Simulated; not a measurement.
Geometry relaxation of MgAl8P8 (part 1 of 2)

- system: MgAl8P8 (slab, 17 atoms in the cell)
- method: DFT PBE, scalar-relativistic, plane waves, PAW, PAW set soft_1, no spin polarisation

The structure derives from an entry of the Crystallography Open Database. The input holds or restrains some coordinates. Forces given for the steps count only the free coordinates.

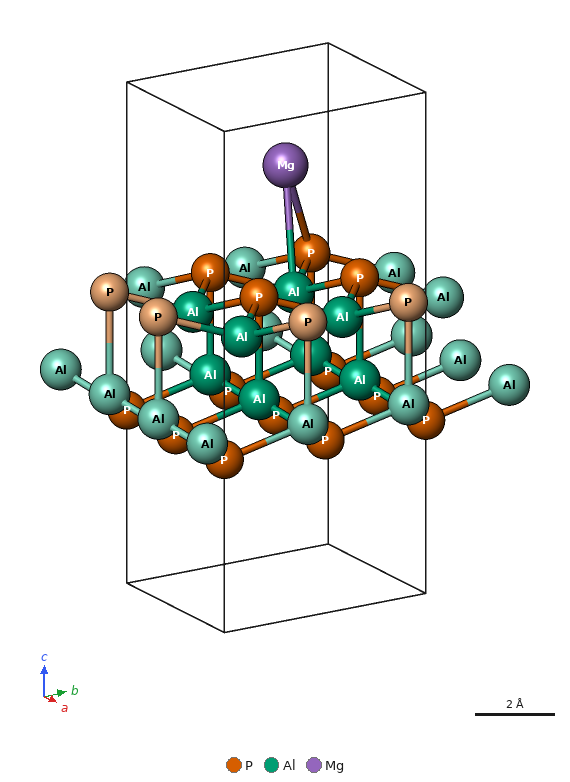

Figure 1. The input geometry (ball-and-stick view of the cell of the calculation, with the vacuum cut short, seen slightly off an axis; neighbours outside the cell are drawn fainter). An atom can appear more than once, as a periodic image.

## Input file
```yaml
crystal:
  lattice:
    - [7.7873963424, 0.0, 0.0]
    - [-3.8936981712, 6.7440830618, 0.0]
    - [0.0, 0.0, 18.9407122393]
  atoms:
    - { symbol: P, position: [0.0, 0.0, 0.2111853002] }
    - { symbol: P, position: [0.0, 0.5, 0.2111853002] }
    - { symbol: P, position: [0.5, 0.0, 0.2111853002] }
    - { symbol: P, position: [0.5, 0.5, 0.2111853002] }
    - { symbol: Al, position: [0.1666666667, 0.3333333333, 0.2531477038] }
    - { symbol: Al, position: [0.1666666667, 0.8333333333, 0.2531477038] }
    - { symbol: Al, position: [0.6666666667, 0.3333333333, 0.2531477038] }
    - { symbol: Al, position: [0.6666666667, 0.8333333333, 0.2531477038] }
    - { symbol: P, position: [0.1666666667, 0.3333333333, 0.392842262] }
    - { symbol: P, position: [0.1666666667, 0.8333333333, 0.392842262] }
    - { symbol: P, position: [0.6666666667, 0.3333333333, 0.392842262] }
    - { symbol: P, position: [0.6666666667, 0.8333333333, 0.392842262] }
    - { symbol: Al, position: [0.3333333333, 0.1666666667, 0.3592873239] }
    - { symbol: Al, position: [0.3333333333, 0.6666666667, 0.3592873239] }
    - { symbol: Al, position: [0.8333333333, 0.1666666667, 0.3592873239] }
    - { symbol: Al, position: [0.8333333333, 0.6666666667, 0.3592873239] }
    - { symbol: Mg, position: [0.25, 0.6666666667, 0.5274997452] }
basis:
  ecutwfc: 420
kpoints:
  mp_grid: { grid: [6, 6, 1] }
hamiltonian:
  xc: pbe
  pseudopotentials: { kind: paw, paw: { folder: soft_1 } }
scf:
  occupations: { method: gaussian, width: 0.05 }
output:
  forces: true
  eigenvalues: true
  write_density: true
  write_potential: true
  elf: true
  volumetric_format: npy
relax:
  adjacent_minimum: "off"
  f_tol: 0.025
  max_steps: 16
  constraints:
    - { sites: [0, 1, 2, 3, 4, 5, 6, 7, 8, 9, 10, 11, 12, 13, 14, 15] }
    - { sites: [16], fix: xy }
efield:
  axis: 3
  dipole_correction: true
  ramp_width: 0.04
```

Machine: 1 thread of Arm Neoverse V1, 24 GiB of memory available, shared host.

Launch command:
```bash
dft run input.yaml --threads 1 --pin off --max-ram 3072MiB --backend cpu --events-out ev --progress --plain --runs-dir out
```

## Log
```
Engine: dft, aarch64-unknown-linux-gnu
Pseudopotentials: kind: paw
Pseudopotential: P, paw, valence charge 5, recommended cutoff 420 eV (normal), [file]
Pseudopotential: Al, paw, valence charge 3, recommended cutoff 420 eV (normal), [file]
Pseudopotential: Mg, paw, valence charge 10, recommended cutoff 420 eV (normal), [file]
Functional definition: PBE
  parameter kappa = 0.804
  parameter beta = 0.06672455060314922
  exchange = pbe_x(kappa = kappa, mu = beta*pi^2/3)
  correlation = pbe_c(beta = beta)
Crystal: 17 atoms, lattice volume = 994.744 Å³
Basis set: ecut = 420 eV, 19305 PW (Γ), exchange–correlation on 108×108×256 points (8 copies of the dense FFT grid, shifted against one another)
Bands: 54, of which v1, the nominal top of the filled ones, is band 37 counted from 1 (36 counted from 0)
Symmetry: 1 space group operations
Space group: P1 (ITA 1), of the structure as read, at distance tolerance 1.0e-4 Å
k-points: 20 of 36 (time reversal used)
Non-local potential: P, projectors of the file, l = 0: 2, l = 1: 2, l = 2: 1
Non-local potential: Al, projectors of the file, l = 0: 2, l = 1: 2, l = 2: 1
Non-local potential: Mg, projectors of the file, l = 0: 3, l = 1: 2, l = 2: 1
PAW form: soft (Blöchl's): semilocal exchange-correlation on the pseudo side does not see the compensation charge
PAW one-centre angular grid: P, 110 points (default); XC on 64 Gauss nodes
PAW one-centre angular grid: Al, 110 points (default); XC on 64 Gauss nodes
PAW one-centre angular grid: Mg, 110 points (default); XC on 64 Gauss nodes
Initial density: superposition of atomic densities (neutral atoms: chi_scale 0, normalization atom)
Initial wavefunctions: pseudopotential atomic-orbital guess
Functional: x = pbe(κ = 0.804, μ = 0.2195149727645171), c = pbe(β = 0.06672455060314922)
SCF iter   1: F=—  HF=-12276.494336 eV  |F-HF|=—  |Δ(HF+E_count)|=         —  Δρ=2.66e-2  dr2=3.01e1  ethr=3.10e-3  p=-0.000 e·Å  D=-6.20e-7 V/Å  ΔV_dip=0.00 eV  dr2_dipole=9.35e0  V_vac-E_F(+/−)=5.67/5.67 eV  ⟨swp⟩=9.6  Hψ=6547  notcnv=0  defer=51
efield: sawtooth ramp at fractional position 0.8493 (placed from the atoms, in the widest stretch of the axis that holds none; the zero of the levels goes with the place), width 0.0400; the density the first Hamiltonian is built on has a dipole p = -0.000 e·Å; the dipole correction subtracts the counter field D = -6.20e-7 V/Å, which shifts the + side's vacuum level by +0.00 eV against the − side's; the planar-averaged density in the ramp window peaks in size at 9.2e-7 e/Å³
preconditioner: auto → LDOS  [metal: Δε(μ)=0.035 eV  Ē_g=8.086 eV  σ=0.050 eV  W_gap=0.37  n_scr=94 (ndim 8)  ℏωp=9.6 eV  f_vac=0.530  D(μ)=9.21/eV (n_scr^D=36)  β→1.0]
SCF iter   2: F=—  HF=-12274.426265 eV  |F-HF|=—  |Δ(HF+E_count)|=    2.07e0  Δρ=1.47e-2  dr2=1.32e1  ethr=3.10e-3  p=1.420 e·Å  D=2.58e-1 V/Å  ΔV_dip=-4.89 eV  dr2_dipole=2.96e0  V_vac-E_F(+/−)=0.87/5.76 eV  ⟨swp⟩=12.7  Hψ=4942  notcnv=0  defer=224
preconditioner: auto → Resta (q_TF=auto, 1.769 Å⁻¹)  ε∞=2.7  [insulator: Δε(μ)=0.761 eV  Ē_g=7.335 eV  σ=0.050 eV  W_gap=1.00  n_scr=94 (ndim 8)  ℏωp=9.6 eV  f_vac=0.556  D(μ)=0.00/eV (n_scr^D=0)  ε∞_Penn≈2.7  vacuum switching on, ρ_ref=3.9e-3 e/Å³  β→0.5]
SCF iter   3: F=—  HF=-12271.599649 eV  |F-HF|=—  |Δ(HF+E_count)|=    2.83e0  Δρ=6.67e-3  dr2=2.69e0  ethr=3.10e-3  p=0.760 e·Å  D=1.38e-1 V/Å  ΔV_dip=-2.62 eV  dr2_dipole=1.49e0  V_vac-E_F(+/−)=3.77/6.39 eV  ⟨swp⟩=9.2  Hψ=3573  notcnv=0  defer=249
SCF iter   4: F=—  HF=-12271.495395 eV  |F-HF|=—  |Δ(HF+E_count)|=   1.04e-1  Δρ=5.26e-3  dr2=2.96e0  ethr=3.10e-3  p=0.177 e·Å  D=3.22e-2 V/Å  ΔV_dip=-0.61 eV  dr2_dipole=1.56e0  V_vac-E_F(+/−)=4.58/5.19 eV  ⟨swp⟩=4.6  Hψ=1800  notcnv=0  defer=246
SCF iter   5: F=—  HF=-12271.235949 eV  |F-HF|=—  |Δ(HF+E_count)|=   2.59e-1  Δρ=1.99e-3  dr2=1.00e-1  ethr=3.10e-3  p=0.394 e·Å  D=7.17e-2 V/Å  ΔV_dip=-1.36 eV  dr2_dipole=3.06e-6  V_vac-E_F(+/−)=4.26/5.62 eV  ⟨swp⟩=3.0  Hψ=1319  notcnv=0  defer=245
SCF iter   6: F=—  HF=-12271.267011 eV  |F-HF|=—  |Δ(HF+E_count)|=   3.11e-2  Δρ=1.84e-3  dr2=4.73e-1  ethr=1.36e-4  p=0.340 e·Å  D=6.19e-2 V/Å  ΔV_dip=-1.17 eV  dr2_dipole=1.39e-1  V_vac-E_F(+/−)=4.33/5.50 eV  ⟨swp⟩=4.8  Hψ=1670  notcnv=0  defer=251
SCF iter   7: F=—  HF=-12271.228727 eV  |F-HF|=—  |Δ(HF+E_count)|=   3.83e-2  Δρ=2.77e-4  dr2=3.64e-3  ethr=1.36e-4  p=0.400 e·Å  D=7.27e-2 V/Å  ΔV_dip=-1.38 eV  dr2_dipole=8.46e-5  V_vac-E_F(+/−)=4.20/5.58 eV  ⟨swp⟩=2.7  Hψ=1347  notcnv=0  defer=244
SCF iter   8: F=—  HF=-12271.229264 eV  |F-HF|=—  |Δ(HF+E_count)|=   5.37e-4  Δρ=1.74e-4  dr2=1.93e-3  ethr=4.92e-6  p=0.392 e·Å  D=7.14e-2 V/Å  ΔV_dip=-1.35 eV  dr2_dipole=4.15e-4  V_vac-E_F(+/−)=4.20/5.55 eV  ⟨swp⟩=2.6  Hψ=1533  notcnv=0  defer=244
SCF iter   9: F=—  HF=-12271.229172 eV  |F-HF|=—  |Δ(HF+E_count)|=   9.24e-5  Δρ=6.59e-5  dr2=5.21e-4  ethr=2.61e-6  p=0.393 e·Å  D=7.16e-2 V/Å  ΔV_dip=-1.36 eV  dr2_dipole=1.67e-4  V_vac-E_F(+/−)=4.19/5.54 eV  ⟨swp⟩=1.8  Hψ=960  notcnv=0  defer=244
SCF iter  10: F=—  HF=-12271.229140 eV  |F-HF|=—  |Δ(HF+E_count)|=   3.20e-5  Δρ=2.01e-5  dr2=2.93e-5  ethr=7.04e-7  p=0.395 e·Å  D=7.18e-2 V/Å  ΔV_dip=-1.36 eV  dr2_dipole=7.01e-6  V_vac-E_F(+/−)=4.19/5.54 eV  ⟨swp⟩=1.9  Hψ=985  notcnv=0  defer=244
SCF iter  11: F=-12271.229137 eV  HF=-12271.229139 eV  |F-HF|=1.81e-6  |Δ(HF+E_count)|=   1.57e-6  Δρ=8.75e-6  dr2=2.59e-6  ethr=2.11e-8  p=0.395 e·Å  D=7.18e-2 V/Å  ΔV_dip=-1.36 eV  dr2_dipole=3.74e-7  V_vac-E_F(+/−)=4.18/5.54 eV  ⟨swp⟩=33.9  Hψ=15918  notcnv=0
SCF 1 converged in 11 iterations: F = -12271.229137 eV  dr2 = 2.59e-6
  Residual-converged pass: ⟨swp⟩=1.0  Hψ=1160  notcnv=0  max |occ|·‖R‖ = 7.1e-9 eV (tolerance 1.0e-8 eV)  dr2=2.59e-6  dr2_onsite=1.45e-8  max |Δocc| = 3.3e-10
  greatest PAW one-centre occupation: 1.000 electrons in one spin orbital (limit 2), on the Mg atom at site 16 (counted from 0), in its partial waves of l = 0
relax step   1: F+E_penalty+E_count = -12271.22913676 eV  Δ(F+E_penalty+E_count) = +0.000e0 eV  max|allowed force component| = 1.657e-2 eV/Å  Δτ_max = 0.0000 Å  (11 SCF iters, dr2 threshold 1.56e-5 eV, accepted)
Initial density: handed on by an earlier stage of this run
Initial wavefunctions: those handed on with the density
iter 1 solved again at ethr=3.40e-9 eV; its pass at ethr=3.10e-3 eV (dr2=2.52e-6 eV) is discarded
SCF iter   1: F=—  HF=-12271.229372 eV  |F-HF|=—  |Δ(HF+E_count)|=         —  Δρ=8.66e-6  dr2=2.53e-6  ethr=3.40e-9  p=0.395 e·Å  D=7.18e-2 V/Å  ΔV_dip=-1.36 eV  dr2_dipole=3.72e-7  V_vac-E_F(+/−)=4.18/5.54 eV  ⟨swp⟩=1.0  Hψ=2680  notcnv=0
efield: sawtooth ramp at fractional position 0.8493 (handed on by an earlier solve), width 0.0400; the density the first Hamiltonian is built on has a dipole p = 0.395 e·Å; the dipole correction subtracts the counter field D = 7.18e-2 V/Å, which shifts the + side's vacuum level by -1.36 eV against the − side's; the planar-averaged density in the ramp window peaks in size at 2.9e-6 e/Å³
preconditioner: auto → LDOS  [metal: Δε(μ)=0.039 eV  Ē_g=7.545 eV  σ=0.050 eV  W_gap=0.42  n_scr=94 (ndim 8)  ℏωp=9.6 eV  f_vac=0.548  D(μ)=4.26/eV (n_scr^D=4)  β→1.0]
SCF iter   2: F=—  HF=-12271.229139 eV  |F-HF|=—  |Δ(HF+E_count)|=   2.33e-4  Δρ=5.44e-6  dr2=1.06e-6  ethr=3.40e-9  p=0.394 e·Å  D=7.17e-2 V/Å  ΔV_dip=-1.36 eV  dr2_dipole=1.78e-8  V_vac-E_F(+/−)=4.18/5.54 eV  ⟨swp⟩=2.0  Hψ=1503  notcnv=0
SCF iter   3: F=—  HF=-12271.229139 eV  |F-HF|=—  |Δ(HF+E_count)|=   1.50e-7  Δρ=2.67e-6  dr2=3.46e-7  ethr=1.44e-9  p=0.394 e·Å  D=7.17e-2 V/Å  ΔV_dip=-1.36 eV  dr2_dipole=5.87e-8  V_vac-E_F(+/−)=4.18/5.54 eV  ⟨swp⟩=2.0  Hψ=1391  notcnv=0
SCF iter   4: F=-12271.229139 eV  HF=-12271.229139 eV  |F-HF|=5.43e-8  |Δ(HF+E_count)|=   3.43e-8  Δρ=1.18e-6  dr2=6.07e-8  ethr=1.35e-10  p=0.394 e·Å  D=7.17e-2 V/Å  ΔV_dip=-1.36 eV  dr2_dipole=6.45e-9  V_vac-E_F(+/−)=4.18/5.54 eV  ⟨swp⟩=10.2  Hψ=8328  notcnv=0
SCF 2 converged in 4 iterations: F = -12271.229139 eV  dr2 = 6.07e-8
relax step   2: F+E_penalty+E_count = -12271.22913875 eV  Δ(F+E_penalty+E_count) = -1.991e-6 eV  max|allowed force component| = 1.680e-2 eV/Å  Δτ_max = 0.0000 Å  (4 SCF iters, accepted)
```

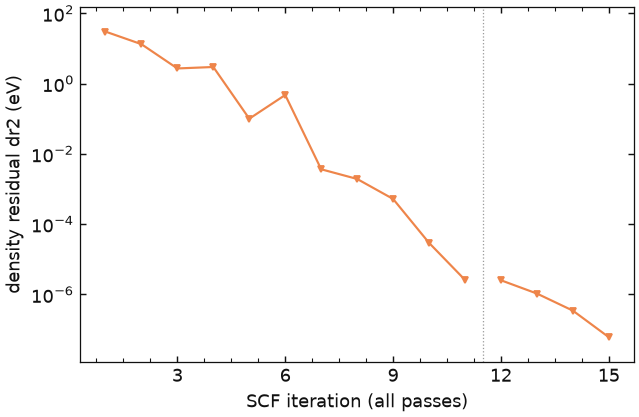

Figure 2. Convergence of the self-consistent field: density residual dr2 against the SCF iteration. The dotted lines part the SCF passes of the relaxation: geometry steps, rejected trials and re-solves on a re-selected basis. The passes take 11 and 4 iterations.

```
WARN: The output density's exchange-correlation potential varies sharply where the density is thin. Do not read a vacuum level from v_tot or v_xc, or from such a field of the output density. On a cell that repeats whose density bears no net charge and no dipole along the vacuum's axis use v_es (v_loc + v_h of the components); under efield.dipole_correction with no amplitude use v_es + v_field, which holds any external_charges[].barrier, or the levels of the report's work_function block, which leave it out; under a non-zero efield.amplitude the vacuum is tilted and has no level; on a cell that repeats and bears such a dipole with no correction it is tilted too, and efield.dipole_correction with no amplitude gives each side of its ramp a level where efield: is served; in a cell that repeats whose density bears a net charge (total_charge, or a fill off its count) it is curved and has none; of a slab under crystal.periodic whose density bears no net charge use v_es, which has a level on each side, short of where the two are joined; of another it falls or rises all the way out and has none; of a slab beside external_charges read slab_vacuum_level instead, which it has where they leave it neutral. The grid or the basis barely resolves most such structure, and the values can differ between equally converged runs; as a rule a tighter scf.convergence.dr2_threshold does not remove it. Where the density itself ripples (under the LDA too) a higher basis.ecutwfc lessens it. The files hold the spikes' plane waves up to the density's cutoff. Files: v_tot_of_output_density and the like, and their columns of v_z.tsv (output.write_potential); v_xc_of_output_density and the like, and their columns of v_comp_z.tsv (output.write_potential_components). Measured: with its Gaussian average of σ = 0.25 Å subtracted twice, the exchange-correlation potential is over 0.1 eV at 3345 of the grid points where the equally averaged density (valence and model cores) is under 1e-3 e/Å³, and 0.676 eV at the most among them, at an averaged density of 2.2e-4 e/Å³. The input density's (outcome.potential() and, of a run that writes arrays, v_tot and v_xc) is over 0.1 eV, so measured, at 3168 points of its own thin density, 0.677 eV at the most. See output.write_potential in the manual, Limitations
SCF converged after 4 iterations
Free energy (F): -12271.229139 eV
Harris-Foulkes:  -12271.229139 eV  (|F-HF|=5.43e-8)
Internal energy: -12271.223832 eV  (E = F + TS)
E sigma→0 (E₀):  -12271.226485 eV
Entropy (-TS):   -0.005307 eV (-0.312 meV/atom)
Fermi energy:    -1.014347 eV
Dipole field:    D = 0.071784 V/Å  (p = 0.394621 e·Å, saw-weighted, corrected)
Work function:   Φ+ = 4.1844 eV   Φ− = 5.5441 eV
Levels:          The Fermi level and band energies are counted from a zero that moves with the ramp; work functions are not
```

The PBE relaxation behind this (17 atoms in its input) took 4.3 min of wall time on one thread of Arm Neoverse V1. The machine was shared, so the time is rough. The program was a development build.
